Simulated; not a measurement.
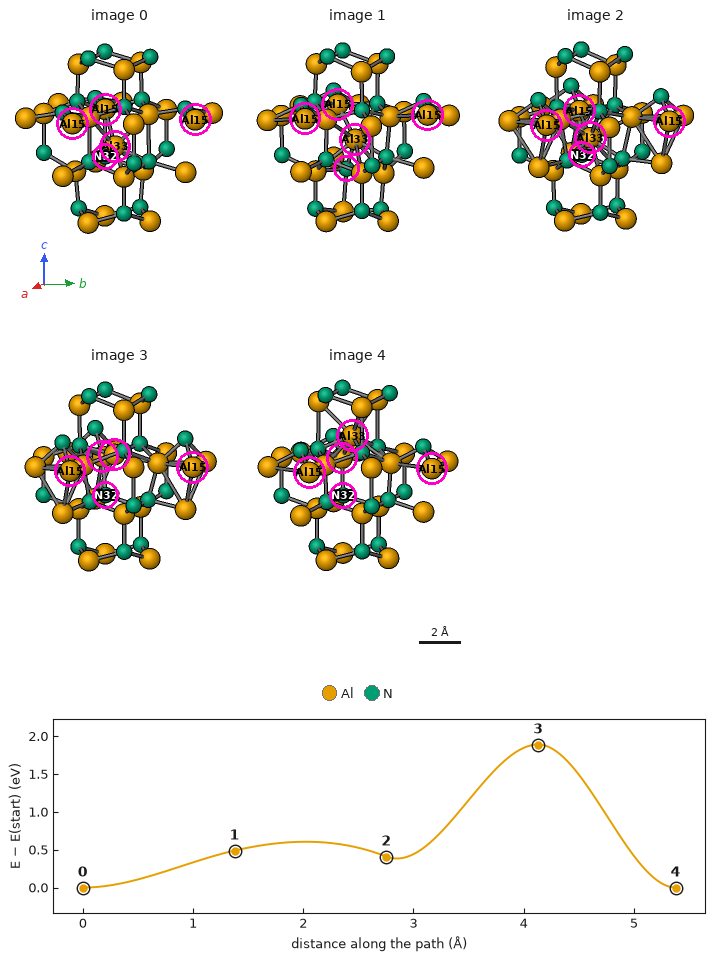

A nudged-elastic-band calculation for a defect cell of composition Al17N16 (33 atoms in the cell). Images are numbered from 0 (start) to 4 (end). A ball-and-stick model of the atoms within 4.9 Å of the middle of the path, seen slightly off an axis. The atoms that move most are ringed. Bonds to atoms that aren't drawn are left out.

The calculation used DFT PBE, scalar-relativistic, plane waves, PAW. Run with plane-wave cutoff 420 eV; k-point mesh 2 × 2 × 2; Gaussian smearing 0.02 eV; 3 movable images; climbing image.

Question: Describe the mechanism and the energy profile.

Answer: The barrier is about 1.89 eV in both directions, with image 3 at the top; the ends have the same energy. The profile has 2 maxima (images 1, 3) with a dip at image 2 (+0.41 eV), so the process runs in steps. The path has more than one stage, and so few images may leave a stage unresolved. An Al atom travels furthest, 2.51 Å from end to end, along +c, on a path that bends up to 0.59 Å away from the straight line. At the highest image its nearest neighbour (N) is 1.80 Å away, against 1.88 Å at the start, and the surrounding atoms stand up to 0.44 Å off the mean of their end positions. The band converged in 24 iterations. The largest component of the band force went from 11 to 0.041 eV/Å. The climbing image converged on the top of the path. Its curvatures weren't checked.

Limits of the set-up: the cell has an odd number of electrons but was run without spin polarisation; the k-point mesh may be coarse for a cell with partly filled bands; the periodic images lie only 6.3 Å apart, so the values are limited by the cell's size.

The run took 7.4 min on 4 threads of Arm Neoverse V1, on a shared host, peak memory 1.7 GiB.
